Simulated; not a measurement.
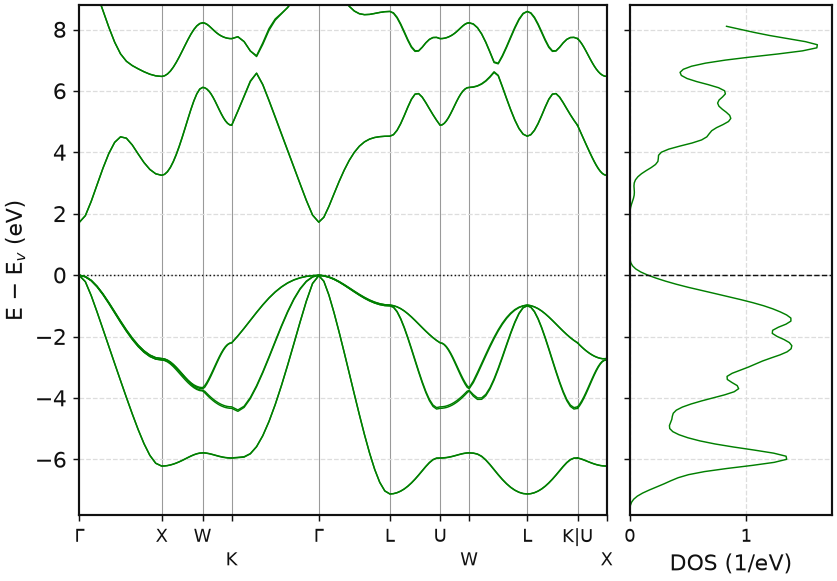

Band structure and density of states. Energies are counted from the top of the valence band. The DOS curve is built from the levels of the k mesh with Gaussians 0.55 eV wide, which also blur the band edges; ripples of that width can come from the mesh.

System: zincblende GaN, space group F-43m (No. 216), 2 atoms in the primitive cell.

Space group F-43m (No. 216). a = 4.507 Å, b = 4.507 Å, c = 4.507 Å, α = 90.00°, β = 90.00°, γ = 90.00°
| atom | site | symmetry | x | y | z |
| --- | --- | --- | --- | --- | --- |
| Ga | 4a | -43m | 0.0000 | 0.0000 | 0.0000 |
| N | 4d | -43m | 0.2500 | 0.2500 | 0.7500 |

Level of theory: LDA, built-in PAW, spin-orbit coupling, no magnetisation, 10×10×10 k mesh, 420 eV cutoff, Fermi-Dirac smearing of 0.05 eV.

Metal, semiconductor or insulator, and what is the gap?

Answer. The bands leave a gap. The gap along this path is 1.73 eV and direct: both edges lie at Γ.

How much do the top valence band and the lowest conduction band disperse along the path?

Answer. The top valence band spans 3.7 eV and the lowest conduction band 4.9 eV.

The PAW data sets were made with another functional. LDA, GGA and most meta-GGA functionals understate gaps. The cell is at −7 GPa in this functional. The usual form of GaN is wurtzite.

Time and hardware: the LDA band structure with spin-orbit coupling behind this (2 atoms in its input) needed 8.5 s of wall time on 2 threads of Arm Neoverse V2, with a peak memory of 0.39 GiB. Command: `dft run input.yaml --threads 2 --pin off --max-ram 5120MiB --backend cpu --events-out ev --progress --plain --runs-dir out`. The host was shared with other jobs. The program was a development build.
